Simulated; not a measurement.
System: MgCdTe2, space group P-4m2 (No. 115), 4 atoms in the cell, relaxed with r2SCAN; a = 4.613 Å, c = 6.486 Å (tetragonal axes). Starting point: PBE, built-in PAW set, no spin polarisation, no spin-orbit coupling, 4×4×2 k mesh, 420 eV cutoff, fixed occupations. Many-body step: G0W0 with empty bands 411, screening cutoff 120 eV and frequency treatment contour deformation.

In PBE the smallest gap over these k points is 1.46 eV, with direct gaps of 1.46 eV at Γ, 2.49 eV at R and 3.84 eV at Z.

Q: What does G0W0 give?

A: Over the k points that were corrected, the smallest gap goes from 1.46 eV in PBE (direct at Γ) to 2.32 eV in G0W0 (direct at Γ), a change of +0.86 eV (+60 %). Counted from the valence top, the lowest empty level moves by +0.86 eV at Γ, +0.88 eV at R and +0.94 eV at Z; over the 6 points that were corrected the shifts run from +0.84 to +0.95 eV: a spread of 0.11 eV on a mean of 0.89 eV, so one scissor shift describes this level well. The quasiparticle weight (renormalisation factor) lies between 0.73 and 0.78 for the top filled and first empty levels.

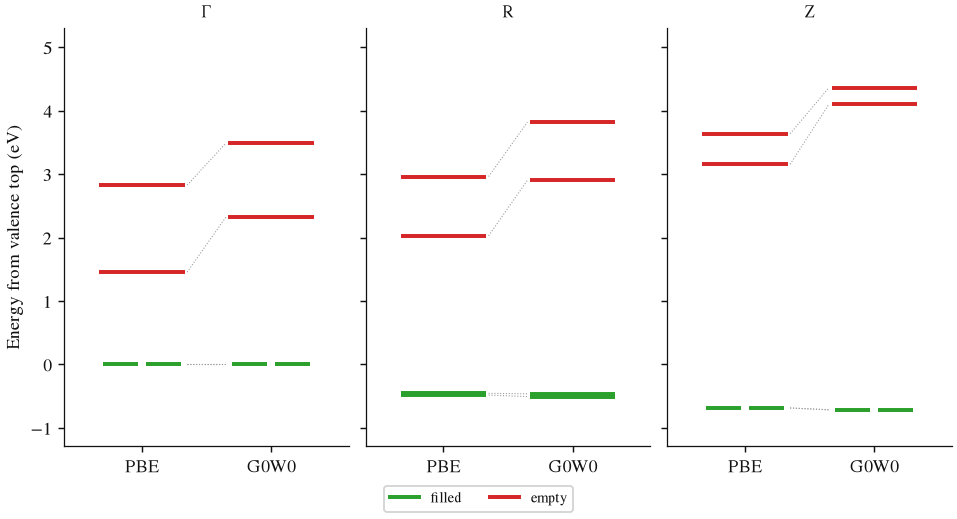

Levels at Γ, R and Z in PBE and in G0W0, each set counted from its own valence top.

```
k point  PBE direct gap (eV)  G0W0 direct gap (eV)
      Γ                 1.46                  2.32
      R                 2.49                  3.37
      Z                 3.84                  4.82
```

The k mesh is coarse (spacing up to 0.48 Å⁻¹), so the values aren't converged. The filled d shell of Cd makes such GW gaps lie low. Spin-orbit coupling is left out, which matters for Te. The cell comes from a database of computed structures, and whether it is the stable form of this composition wasn't checked. Bands, cutoffs and mesh are finite, so these values aren't at the basis limit.

The run behind this (4 atoms in its input) took 3 min of wall time on 2 threads of Intel Xeon 6975P-C (Granite Rapids), with a peak memory of 1.6 GiB. Launch command: `dft run input.yaml --threads 2 --pin off --max-ram 2211MiB --backend cpu --events-out ev --progress --plain --runs-dir out`. The host was shared with other jobs. The program was a development build.
